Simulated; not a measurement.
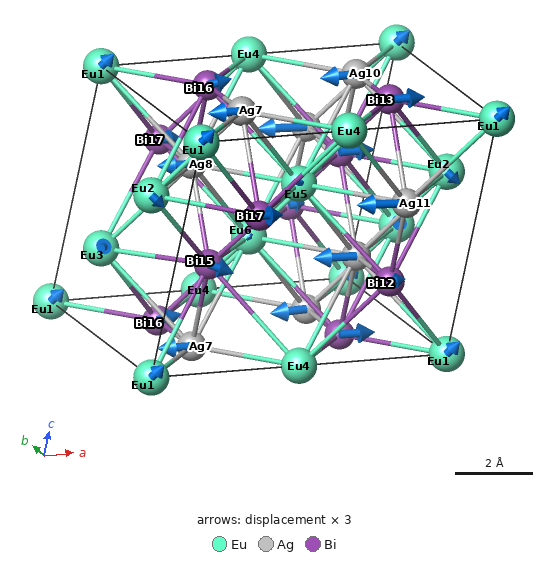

This is a relaxation of a defect cell of composition Eu6Ag5Bi6. The starting structure is drawn; blue arrows show the displacements, 3 times their true length.

The picture is a ball-and-stick view of the cell of the calculation, seen slightly off an axis.

Atoms near the defect were shaken at random by about 0.03 Å in each direction, so part of the fall in energy undoes that.

All numbers below come from an electronic-structure code, DFT PBE, scalar-relativistic, plane waves, PAW. Settings: plane-wave cutoff 420 eV; k-point mesh 3 × 3 × 3; occupations gaussian; smearing width 0.05 eV; collinear spin; atoms relaxed in a fixed cell; force threshold 0.03 eV/Å; at most 40 steps.

Atoms of which element are displaced furthest, and by how much?

Silver: up to 0.46 Å, against 0.33 Å for bismuth.

What did the optimiser do to the structure, and how much energy did it gain?

The energy falls by 0.315 eV per cell of the calculation in 9 accepted moves (10 points after the start). The largest force component goes from 0.78 to 0.02 eV/Å. 1 step only repeated the SCF at the same geometry. The forces were under the threshold at step 2 (counted from 0), but the run went on from there. The largest move is that of an Ag atom, 0.46 Å along −a. Largest moves by element: Ag 0.46 Å, Bi 0.33 Å, Eu 0.17 Å. The lattice vectors keep their values. Near-neighbour distances that change, for instance: Ag–Bi 4.070 → 3.376 Å, Ag–Bi 4.087 → 3.437 Å, Ag–Bi 4.079 → 3.464 Å, Ag–Bi 4.097 → 3.537 Å. Cost: 17 min on 8 threads of Arm Neoverse V2, on a shared host, peak memory 5.1 GiB.

Limits of the set-up: the periodic images lie only 8.2 Å apart, so the values are limited by the cell's size; 4f states are treated without a Hubbard U.
